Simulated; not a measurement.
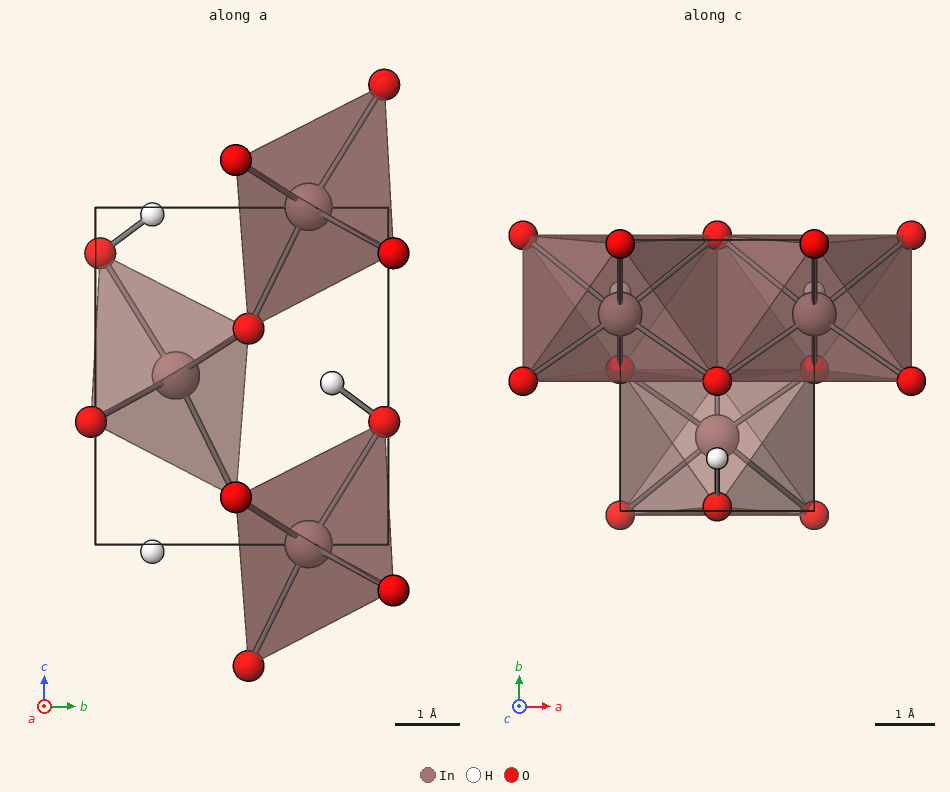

Crystal structure, polyhedral style, seen along the a axis and along the c axis. The lines enclose the conventional unit cell; boundary atoms appear with their images. Some neighbours outside the box are added.

InHO2, space group Pmn2_1 (No. 31), a = 3.29 Å, b = 4.60 Å, c = 5.29 Å, α = 90.00°, β = 90.00°, γ = 90.00°.

Computational set-up: DFT, PBE, plane waves, PAW, a kinetic-energy cutoff of 420 eV, k-point mesh 8×6×6, Fermi-Dirac smearing of 0.02 eV, no spin polarisation.

Question: Metal or not?

Answer: A semiconductor at this level, with a gap of 1.99 eV, direct.

Question: How far is the cell from zero pressure?

Answer: The computed pressure is 6.1 GPa (compressed: it would expand).

Source of the structure: a structure as deposited in the Crystallography Open Database. Earlier steps of the study may have refined or changed the cell and positions. It was run through an electronic-structure code as a DFT input.

At this level of theory the cell isn't at rest (compressed, at 6 GPa), so its distances can differ from those at equilibrium, the more so the softer the solid.

Cost: the PBE band structure behind this (8 atoms in its input) took 12 s of wall time on 2 threads of AMD EPYC 7R13 (Zen 3), with a peak memory of 0.57 GiB. Command: `dft run input.yaml --threads 2 --pin off --max-ram 29491MiB --backend cpu --events-out ev --progress --plain --runs-dir out`. The host was shared, so the time is rough. The program was a development build.
